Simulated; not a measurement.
**Band-structure calculation, with input and output: Mn₂As (part 1 of 2)**

- system: Mn₂As (12 atoms in the cell)
- method: DFT LDA, scalar-relativistic, plane waves, PAW, spin-polarised

The structure derives from an entry of the Crystallography Open Database. Figures and captions count atoms from 1; the log counts them from 0 in places.

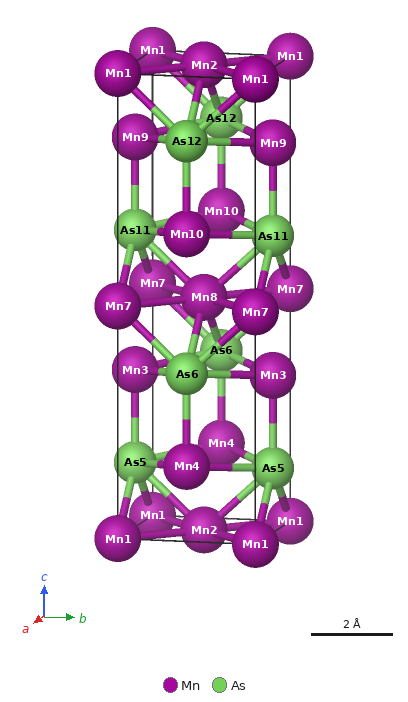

*The structure as given in the input (ball-and-stick view of the cell of the calculation, seen slightly off an axis; atoms are numbered from 1 in the order of the input).*

Input:
```yaml
crystal:
  lattice:
    - [3.5245423262, 0.0, 0.0]
    - [0.0, 3.5245423262, 0.0]
    - [0.0, 0.0, 11.7134719874]
  atoms:
    - { symbol: Mn, position: [0.0, 0.0, 0.0], spin: 1.33 }
    - { symbol: Mn, position: [0.5, 0.5, 0.0], spin: 1.33 }
    - { symbol: Mn, position: [0.5, 0.0, 0.3385422665], spin: 2.18 }
    - { symbol: Mn, position: [0.0, 0.5, 0.1614580028], spin: -2.18 }
    - { symbol: As, position: [0.5, 0.0, 0.1391150772] }
    - { symbol: As, position: [0.0, 0.5, 0.3608850853] }
    - { symbol: Mn, position: [0.0, 0.0, 0.5], spin: -1.33 }
    - { symbol: Mn, position: [0.5, 0.5, 0.5], spin: -1.33 }
    - { symbol: Mn, position: [0.5, 0.0, 0.8385419972], spin: -2.18 }
    - { symbol: Mn, position: [0.0, 0.5, 0.6614577335], spin: 2.18 }
    - { symbol: As, position: [0.5, 0.0, 0.6391149147] }
    - { symbol: As, position: [0.0, 0.5, 0.8608849228] }
basis:
  ecutwfc: 420
  ecutrho_ratio: 4
kpoints:
  mp_grid: { grid: [12, 12, 4] }
  band_path:
    path:
      - [[0.0, 0.0, 0.0], [0.0, 0.5, 0.0], [0.5, 0.5, 0.0], [0.0, 0.0, 0.0], [0.0, 0.0, 1.0], [0.0, 0.5, 1.0], [0.5, 0.5, 1.0], [0.0, 0.0, 1.0]]
      - [[0.0, 0.5, 0.0], [0.0, 0.5, 1.0]]
      - [[0.5, 0.5, 0.0], [0.5, 0.5, 1.0]]
    npoints: 10
hamiltonian:
  xc: lda
scf:
  occupations: { method: gaussian, width: 0.05 }
  lower_state_search: "off"
  n_extra_bands: 60
output:
  forces: true
  stress: true
  eigenvalues: true
  populations: true
  dos: { projected: true, de: 0.02, nscf_kmesh: { grid: [18, 18, 6] } }
  bader: false
magnetization:
  spin_polarized: true
checkpoint:
  read: start.run
  write: ck
  compress: false
  write_wavefunctions: false
  write_every: 100000
```

Hardware: 4 threads of Intel Xeon @ 2.50GHz (Skylake/Cascade Lake), 12 GiB of memory available, shared host.

Launch command:
```bash
dft run input.yaml --threads 4 --pin off --max-ram 10240MiB --backend cpu --events-out ev --progress --plain --runs-dir out
```

What the program printed:
```
Warning: checkpoint.read: spin seed differs: saved f88ac2ff957c…, current 73fee29aa0d6…; the loaded state replaces the seed-built initial guess (but the starting_ns of a DFT+U solve that opens without the state's occupation matrices), so the run may converge into the producing seed's basin, or, where the symmetry group that follows from this deck's starting moments and starting_ns does not hold the saved magnetisation, lose that magnetisation at its first build. Where atoms have moved since the state was saved, this difference can also decide whether moments are moved with them. A self-consistent run of this deck without the state starts from its starting moments and, under a DFT+U term, its starting_ns
scf.n_extra_bands = 60 over 90 filled bands (N_el = 180.0): the run solves 150 bands
Engine: dft, x86_64-unknown-linux-gnu
Pseudopotentials: kind: paw
Pseudopotential: Mn, paw, valence charge 15, recommended cutoff 420 eV (normal), Mn.paw
Pseudopotential: As, paw, valence charge 15, recommended cutoff 420 eV (normal), As.paw
Functional definition: SPW92
  exchange = slater_x
  correlation = pw_c
Crystal: 12 atoms, lattice volume = 145.509 Å³
Basis set: ecut = 420 eV, 2827 PW (Γ)
Bands: 150, of which v1, the nominal top of the filled ones, is band 90 counted from 1 (89 counted from 0)
Symmetry: 16 space group operations
Space group: P4/nmm (ITA 129), of the structure as read, at distance tolerance 5.3e-5 Å
Magnetic group: BNS 129.420 (UNI 1080), of the structure as read, at distance tolerance 5.3e-5 Å
k-points: 84 of 576
Non-local potential: Mn, projectors of the file, l = 0: 3, l = 1: 2, l = 2: 3, l = 3: 1
Non-local potential: As, projectors of the file, l = 0: 2, l = 1: 2, l = 2: 3, l = 3: 1
PAW form: soft (Blöchl's): semilocal exchange-correlation on the pseudo side does not see the compensation charge
PAW frozen core: Mn, regenerated for the run's functional, and the local potential with it (the file was generated under x = pbe(κ = 0.804, μ = 0.2195149727645171), c = pbe(β = 0.06672455060314922))
PAW frozen core: As, regenerated for the run's functional, and the local potential with it (the file was generated under x = pbe(κ = 0.804, μ = 0.2195149727645171), c = pbe(β = 0.06672455060314922))
PAW one-centre angular grid: Mn, 590 points (default); XC on 64 Gauss nodes
PAW one-centre angular grid: As, 590 points (default); XC on 64 Gauss nodes
Initial density: read from a saved state, or passed on in memory by an earlier SCF of this step, an earlier step, the calling program or the single point that the run made first
Stability of the state it starts from, as read at its close in the collinear treatment: not read negative (Ritz values of 1 − χ₀K, real part plus size of imaginary part, from 0.31 to 0.46, by its mixing steps under the symmetry group of the SCF that read it); its run was given moments
Starting moments: Σ|m| = 14.04 μB on 8 of 12 sites; this step starts from the density that it was given
Initial wavefunctions: pseudopotential atomic-orbital guess
Functional: x = slater, c = lda
the translation (0, 0, 0.5) carries every atom to within crystal.symmetry.tolerance of an atom of its element with the starting moment reversed, but both spin channels are solved: the run starts from a saved state that isn't shown to keep it, or this solve from the single point that its walk made first
iter 1 solved again at ethr=9.90e-9 eV; its pass at ethr=3.10e-3 eV (dr2=1.78e-5 eV) is discarded
SCF iter   1: F=—  HF=-49826.683658 eV  |F-HF|=—  |Δ(HF+E_count)|=         —  Δρ=1.34e-7 (↑1.34e-7 ↓8.02e-8)  dr2=6.06e-11  dr2_m=7.82e-12  M=0.000 μB ∫|m|=14.017 μB  β_m=0.30  ethr=9.90e-9  ⟨swp⟩=4.7  Hψ=184205  notcnv=0  defer=3
eigensolver tolerance schedule: the retry pair's looser diagonalisation over-reported the residual by 293937.73 of it (diagonalisation noise at 15.23 of the residual, at the tolerance the schedule requests for it); recorded, not acted on — ethr = c·dr2/N_el stays at c = 1.0e-1
preconditioner: auto → Kerker (q_TF=auto, 2.827 Å⁻¹)  [metal: Δε(μ)=0.005 eV  Ē_g=13.499 eV  σ=0.050 eV  W_gap=0.05  n_scr=66 (ndim 8)  ℏωp=26.8 eV  f_vac=0.000  D(μ)=11.62/eV (n_scr^D=130)]
spin=Collinear: Kerker preconditioning applied to the charge; magnetization (m = ρ↑ − ρ↓) channel mixes plain (no charge-response kernel on spin).
SCF iter   2: F=-49826.683654 eV  HF=-49826.683654 eV  |F-HF|=1.24e-10  |Δ(HF+E_count)|=   3.80e-6  Δρ=1.56e-7 (↑6.47e-8 ↓1.56e-7)  dr2=1.31e-10  dr2_m=6.85e-12  M=0.000 μB ∫|m|=14.017 μB  ethr=1.00e-12  ⟨swp⟩=8.2  Hψ=93097  notcnv=0
SCF 1 converged in 2 iterations: F = -49826.683654 eV  dr2 = 1.31e-10
  greatest PAW one-centre occupation: 1.002 electrons in one spin orbital (limit 2), on the Mn atom at site 8 (counted from 0), in its partial waves of l = 1
NSCF: frozen V_eff on 93 k-points
the translation (0, 0, 0.5) carries every atom to within crystal.symmetry.tolerance of an atom of its element with the starting moment reversed, but both spin channels are solved: the SCF whose density it solves on was not solved under it
NSCF: frozen V_eff on 220 k-points
the translation (0, 0, 0.5) carries every atom to within crystal.symmetry.tolerance of an atom of its element with the starting moment reversed, but both spin channels are solved: the SCF whose density it solves on was not solved under it
SCF converged after 2 iterations
Magnetization: 0.0000 μB (90.0000 up, 90.0000 down)
Absolute magnetization: 14.0204 μB (∫|ρ↑−ρ↓|, with the PAW one-centre terms)
Spin contamination: 5.2179 ħ² per cell (⟨S²⟩ above its minimum at these occupations)
Per-site moments (μB) at R_I (Å): [(1.2090835047650992, 0.990080512182482), (1.2090835047650987, 0.990080512182482), (1.9824124641843976, 0.9635937280989803), (-1.9824181769437461, 0.9635932120619719), (-0.020282931317950784, 0.9635937280989803), (0.020282847262639007, 0.9635932120619719), (-1.2090673798814167, 0.9900799791224639), (-1.2090673798814169, 0.9900799791224639), (-1.9824181769437448, 0.9635932120619713), (1.9824124641843974, 0.9635937280989798), (0.020282847262640204, 0.9635932120619713), (-0.02028293131795014, 0.9635937280989798)]
Free energy (F): -49826.683654 eV
Harris-Foulkes:  -49826.683654 eV  (|F-HF|=1.24e-10)
Internal energy: -49826.669130 eV  (E = F + TS)
E sigma→0 (E₀):  -49826.676392 eV
Entropy (-TS):   -0.014523 eV (-1.210 meV/atom)
Fermi energy:    18.956519 eV
--- Per-component energies (eV) ---
  E_band       = -1884.648195
  E_kinetic    = 2919.435018
  E_local      = -18860.093629  (includes V_loc(G=0)·N_el)
  E_nonlocal   = -687.219826
  E_hartree    = 8880.530341
  E_xc         = -1242.888182
  E_vxc        = -1512.224745  (∫ρ·V_xc dr)
  E_paw        = -16967.304527  (= ΣΔE_a)
  E_vpaw       = -1505.605255  (= ΣTr[D̂ρ^β])
  E_aug_tail   = -0.000038  (compensation charges beyond the density's cutoff)
  E_ewald      = -23880.500832
  E_core_change = 11.372545  (= ΣΔE_core)
  E_smearing   = -0.014523  (= −TS)
  E_closure    = 0.000000  (closes the sum)
  Σ components = -49826.683654   (vs F -49826.683654, Δ=0.00e0)
--- Forces (eV/Å), atoms counted from 1 ---
  atom   1  Mn     0.00000000     0.00000000     0.00000000
  atom   2  Mn     0.00000000     0.00000000     0.00000000
  atom   3  Mn     0.00000000     0.00000000    -0.00139053
  atom   4  Mn     0.00000000     0.00000000     0.00136642
  atom   5  As     0.00000000     0.00000000     0.00467103
  atom   6  As     0.00000000     0.00000000    -0.00466682
  atom   7  Mn     0.00000000     0.00000000     0.00000000
  atom   8  Mn     0.00000000     0.00000000     0.00000000
  atom   9  Mn     0.00000000     0.00000000    -0.00136642
  atom  10  Mn     0.00000000     0.00000000     0.00139053
  atom  11  As     0.00000000     0.00000000     0.00466682
  atom  12  As     0.00000000     0.00000000    -0.00467103
  max |Σ_I F_I| component: 2.78e-17 eV/Å
--- Stress (GPa, compression-positive) ---
        0.010082       0.000000       0.000000
        0.000000       0.010082       0.000000
        0.000000       0.000000      -0.017762
  P = ⅓ Tr σ = 0.0008 GPa (0.008 kbar)
--- Band table (eV; the first three rows and the last of 168) ---
  k-point 0 ↑: bands = ["-60.6129", "-60.6123", "-60.2014", "-60.0986", "-58.8982", "-58.7926", "-58.4512", "-58.4505", "-29.7811", "-29.7699", "-29.7548", "-29.7548", "-29.7524", "-29.7524", "-29.4890", "-29.4890", "-29.3717", "-29.2651", "-29.1336", "-29.1336", "-28.1981", "-28.1981", "-28.1452", "-28.0575", "-27.8293", "-27.8293", "-27.7307", "-27.7177", "-27.6240", "-27.6240", "-27.6220", "-27.6220", "-17.2746", "-17.2743", "-17.2728", "-17.2711", "-17.2708", "-17.2696", "-17.2690", "-17.2656", "-17.2512", "-17.2512", "-17.2503", "-17.2503", "-17.2483", "-17.2483", "-17.2414", "-17.2414", "-17.2396", "-17.2396", "-17.2366", "-17.2366", "4.5568", "5.2339", "5.4806", "6.3837", "11.6266", "12.5598", "12.6700", "14.1990", "14.3691", "14.3691", "14.7054", "14.7054", "15.2764", "15.4659", "15.8658", "15.9171", "16.0045", "16.0796", "16.1402", "16.1402", "16.1980", "16.3485", "16.3485", "16.6516", "16.9294", "16.9294", "16.9870", "17.2040", "17.2040", "17.3880", "17.4545", "17.5047", "17.9955", "17.9955", "18.2136", "18.4886", "18.7170", "18.9328", "19.1086", "19.4173", "19.4173", "19.4578", "19.4578", "19.6029", "19.8153", "20.3868", "20.6116", "20.8553", "20.8553", "21.1255", "21.1255", "21.2518", "21.3224", "21.6397", "21.7561", "21.7561", "22.0965", "23.5181", "24.6207", "24.8618", "25.6140", "26.2354", "26.7546", "26.8759", "26.8759", "27.2892", "27.2892", "27.2992", "27.8244", "29.2065", "29.6039", "29.8397", "29.9849", "29.9849", "30.5635", "31.1175", "32.0300", "32.1760", "32.1760", "32.8756", "32.8756", "34.0847", "34.3051", "34.3051", "34.6537", "34.7480", "35.1903", "35.1903", "35.4201", "35.4201", "35.5694", "35.5705", "36.8691", "37.1421", "38.2065", "38.3170", "38.6349", "39.0342"]
```
